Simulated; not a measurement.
**From Cu to Zn**

System: Cu (I4/mmm, 1 atom in the cell).
Method of run 1: DFT PBE, scalar-relativistic, plane waves, PAW, no spin polarisation.
System of run 2: Zn (1 atom in the cell).

On run 1: The structure derives from a Materials Project entry. On run 2: The structure was made by swapping elements on the sites of another compound; it need not be a known phase. It belongs to a series of runs on one base structure; here: Cu -> Zn on all its sites. Text and figures count atoms from 1; the logs count them from 0 in places.

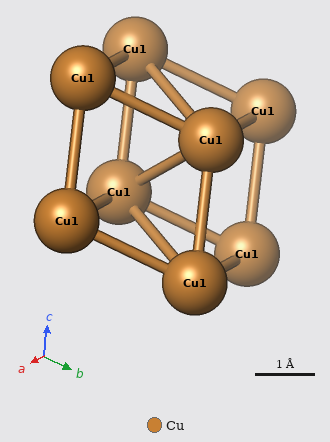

Fig. 1: The structure as given in the input (ball-and-stick view of the cell of the calculation, seen slightly off an axis; atoms are numbered from 1 in the order of the input).

Input file, run 1:
```yaml
crystal:
  lattice:
    - [-1.44279332, 1.44279332, 1.37608145]
    - [1.44279332, -1.44279332, 1.37608145]
    - [1.44279332, 1.44279332, -1.37608145]
  atoms:
    - { symbol: Cu, position: [0.0, 0.0, 0.0] }
basis:
  ecutwfc: 420
kpoints:
  mp_grid: { grid: [8, 8, 8] }
hamiltonian:
  xc: pbe
scf:
  occupations: { method: gaussian, width: 0.1 }
output:
  forces: true
  stress: true
  eigenvalues: true
```

Launched with:
```bash
dft run input.yaml --threads 1 --pin off --max-ram 2560MiB --backend cpu --events-out ev --progress --plain --runs-dir out
```

Hardware: 1 thread of Intel Xeon (Granite Rapids), 32 GiB of memory available, shared host.

Output, shortened to warnings, some set-up lines, iterations and results (run 1):
```
Basis set: ecut = 420 eV, 225 PW (Γ), exchange–correlation on 36×36×36 points (8 copies of the dense FFT grid, shifted against one another)
Symmetry: 16 space group operations
k-points: 59 of 512
Initial density: superposition of atomic densities (neutral atoms: chi_scale 0, normalization atom), corrected by the library's trained network
[...]
SCF iter   1: F=—  HF=-6625.090069 eV  |F-HF|=—  |Δ(HF+E_count)|=         —  Δρ=1.84e-3  dr2=1.32e-4  ethr=1.77e-3  ⟨swp⟩=5.4  Hψ=4126  notcnv=0
SCF iter   2: F=—  HF=-6625.090186 eV  |F-HF|=—  |Δ(HF+E_count)|=   1.17e-4  Δρ=7.42e-4  dr2=1.16e-5  ethr=6.93e-7  ⟨swp⟩=2.3  Hψ=1798  notcnv=0
SCF iter   3: F=—  HF=-6625.090199 eV  |F-HF|=—  |Δ(HF+E_count)|=   1.32e-5  Δρ=3.55e-4  dr2=6.14e-6  ethr=6.10e-8  ⟨swp⟩=2.1  Hψ=1238  notcnv=0
SCF iter   4: F=-6625.090199 eV  HF=-6625.090199 eV  |F-HF|=2.88e-8  |Δ(HF+E_count)|=   1.83e-7  Δρ=1.32e-5  dr2=5.50e-9  ethr=3.23e-8  ⟨swp⟩=2.8  Hψ=1147  notcnv=0
SCF iter   5: F=-6625.090199 eV  HF=-6625.090199 eV  |F-HF|=4.69e-10  |Δ(HF+E_count)|=   9.66e-9  Δρ=4.48e-6  dr2=6.02e-10  ethr=2.89e-11  ⟨swp⟩=2.0  Hψ=1368  notcnv=0
SCF iter   6: F=-6625.090199 eV  HF=-6625.090199 eV  |F-HF|=7.28e-12  |Δ(HF+E_count)|=  7.79e-10  Δρ=2.89e-7  dr2=3.22e-12  ethr=3.17e-12  ⟨swp⟩=2.4  Hψ=2653  notcnv=0
SCF 1 converged in 6 iterations: F = -6625.090199 eV  dr2 = 3.22e-12
SCF converged after 6 iterations
Free energy (F): -6625.090199 eV
Harris-Foulkes:  -6625.090199 eV  (|F-HF|=7.28e-12)
Internal energy: -6625.085089 eV  (E = F + TS)
E sigma→0 (E₀):  -6625.087644 eV
Entropy (-TS):   -0.005110 eV (-5.110 meV/atom)
Fermi energy:    17.524459 eV
--- Per-component energies (eV) ---
  E_band       = -348.528448
  E_kinetic    = 300.323224
  E_local      = -3994.001118  (includes V_loc(G=0)·N_el)
  E_nonlocal   = 389.516611
  E_hartree    = 1761.311037
  E_xc         = -89.849613
  E_vxc        = -115.972510  (∫ρ·V_xc dr)
  E_paw        = -1662.450856  (= ΣΔE_a)
  E_vpaw       = -451.016897  (= ΣTr[D̂ρ^β])
  E_aug_tail   = 0.000278  (compensation charges beyond the density's cutoff)
  E_ewald      = -3329.934651
  E_smearing   = -0.005110  (= −TS)
  E_closure    = -0.000000  (closes the sum)
  Σ components = -6625.090199   (vs F -6625.090199, Δ=0.00e0)
--- Forces (eV/Å), atoms counted from 1 ---
  atom   1  Cu     0.00000000     0.00000000     0.00000000
  max |Σ_I F_I| component: 8.63e-32 eV/Å
--- Stress (GPa, compression-positive) ---
        7.310264      -0.000000       0.000000
       -0.000000       7.310264       0.000000
        0.000000       0.000000       7.827547
  P = ⅓ Tr σ = 7.4827 GPa (74.827 kbar)
```

The input of run 2 differs as follows (lines with − go, lines with + come):
```diff
-    - [-1.44279332, 1.44279332, 1.37608145]
-    - [1.44279332, -1.44279332, 1.37608145]
-    - [1.44279332, 1.44279332, -1.37608145]
+    - [-1.3998524485, 1.3998524485, 1.3088012338]
+    - [1.3998524485, -1.3998524485, 1.3088012338]
+    - [1.3998524485, 1.3998524485, -1.3088012338]
-    - { symbol: Cu, position: [0.0, 0.0, 0.0] }
+    - { symbol: Zn, position: [0.0, 0.0, 0.0] }
-  mp_grid: { grid: [8, 8, 8] }
+  mp_grid: { grid: [10, 10, 10] }
```

How does run 2 compare with run 1?

The total energies belong to different systems, so their difference says nothing on which is more stable or more accurate. The pressure goes from 7.48 to 75.67 GPa. The volume per atom goes from 11.46 to 10.26 Å³. The number of SCF iterations is the same. The irreducible k-points go from 59 to 102. The plane waves at Γ go from 225 to 193.

Output, shortened to warnings, some set-up lines, iterations and results (run 2):
```
Basis set: ecut = 420 eV, 193 PW (Γ), exchange–correlation on 32×32×32 points (8 copies of the dense FFT grid, shifted against one another)
Symmetry: 16 space group operations
k-points: 102 of 1000
Initial density: superposition of atomic densities (neutral atoms: chi_scale 0, normalization atom), corrected by the library's trained network
[...]
SCF iter   1: F=—  HF=-3318.155360 eV  |F-HF|=—  |Δ(HF+E_count)|=         —  Δρ=3.18e-3  dr2=3.64e-4  ethr=1.77e-3  ⟨swp⟩=4.9  Hψ=6724  notcnv=0
SCF iter   2: F=—  HF=-3318.155644 eV  |F-HF|=—  |Δ(HF+E_count)|=   2.84e-4  Δρ=1.20e-3  dr2=7.36e-5  ethr=3.04e-6  ⟨swp⟩=2.3  Hψ=2553  notcnv=0
SCF iter   3: F=—  HF=-3318.155609 eV  |F-HF|=—  |Δ(HF+E_count)|=   3.49e-5  Δρ=7.68e-4  dr2=1.73e-5  ethr=6.13e-7  ⟨swp⟩=2.0  Hψ=1615  notcnv=0
SCF iter   4: F=—  HF=-3318.155615 eV  |F-HF|=—  |Δ(HF+E_count)|=   5.69e-6  Δρ=1.23e-4  dr2=5.16e-7  ethr=1.44e-7  ⟨swp⟩=1.1  Hψ=1035  notcnv=0
SCF iter   5: F=-3318.155615 eV  HF=-3318.155615 eV  |F-HF|=1.34e-8  |Δ(HF+E_count)|=   4.48e-9  Δρ=1.28e-5  dr2=4.65e-9  ethr=4.30e-9  ⟨swp⟩=2.3  Hψ=1562  notcnv=0
SCF iter   6: F=-3318.155615 eV  HF=-3318.155615 eV  |F-HF|=8.41e-11  |Δ(HF+E_count)|=   3.62e-9  Δρ=1.12e-6  dr2=3.88e-11  ethr=3.88e-11  ⟨swp⟩=3.0  Hψ=4119  notcnv=0
SCF 1 converged in 6 iterations: F = -3318.155615 eV  dr2 = 3.88e-11
SCF converged after 6 iterations
Free energy (F): -3318.155615 eV
Harris-Foulkes:  -3318.155615 eV  (|F-HF|=8.41e-11)
Internal energy: -3318.153323 eV  (E = F + TS)
E sigma→0 (E₀):  -3318.154469 eV
Entropy (-TS):   -0.002292 eV (-2.292 meV/atom)
Fermi energy:    19.019485 eV
--- Per-component energies (eV) ---
  E_band       = 120.055348
  E_kinetic    = 136.504037
  E_local      = -1262.877523  (includes V_loc(G=0)·N_el)
  E_nonlocal   = 608.617360
  E_hartree    = 540.376587
  E_xc         = -141.319426
  E_vxc        = -57.448558  (∫ρ·V_xc dr)
  E_paw        = -1821.392374  (= ΣΔE_a)
  E_vpaw       = -385.492510  (= ΣTr[D̂ρ^β])
  E_aug_tail   = -0.000390  (compensation charges beyond the density's cutoff)
  E_ewald      = -1378.061594
  E_smearing   = -0.002292  (= −TS)
  E_closure    = -0.000000  (closes the sum)
  Σ components = -3318.155615   (vs F -3318.155615, Δ=0.00e0)
--- Forces (eV/Å), atoms counted from 1 ---
  atom   1  Zn    -0.00000000     0.00000000     0.00000000
  max |Σ_I F_I| component: 3.94e-31 eV/Å
--- Stress (GPa, compression-positive) ---
       79.337016       0.000000      -0.000000
        0.000000      79.337016      -0.000000
        0.000000      -0.000000      68.344888
  P = ⅓ Tr σ = 75.6730 GPa (756.730 kbar)
```

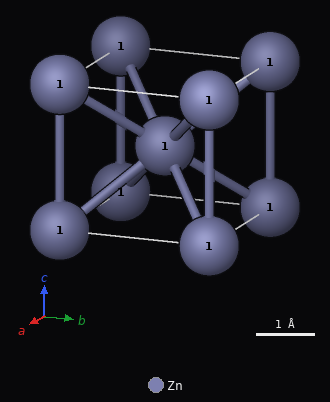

Fig. 2: The input structure of run 2 (ball-and-stick view of the cell 2 times as large as that of the calculation, set on its symmetry axes, seen slightly off an axis; atoms are numbered from 1 in the order of the input).

The two runs side by side:

```csv
quantity,run 1,run 2
outcome,converged,converged
free energy per atom (eV),−6625.0902,−3318.1556
"energy per atom, smearing taken to zero (eV)",−6625.0876,−3318.1545
gap on the mesh (eV),0.00,0.00
pressure (GPa),7.48,75.67
volume per atom (Å³),11.46,10.26
largest force (eV/Å),0.000,0.000
SCF iterations,6,6
irreducible k-points,59,102
plane waves at Γ,225,193
```

For run 1: The cell is under a pressure of 7.5 GPa at this level, so it is not at its volume of zero pressure. For run 2: The cell is under a pressure of 76 GPa at this level, so it is not at its volume of zero pressure.
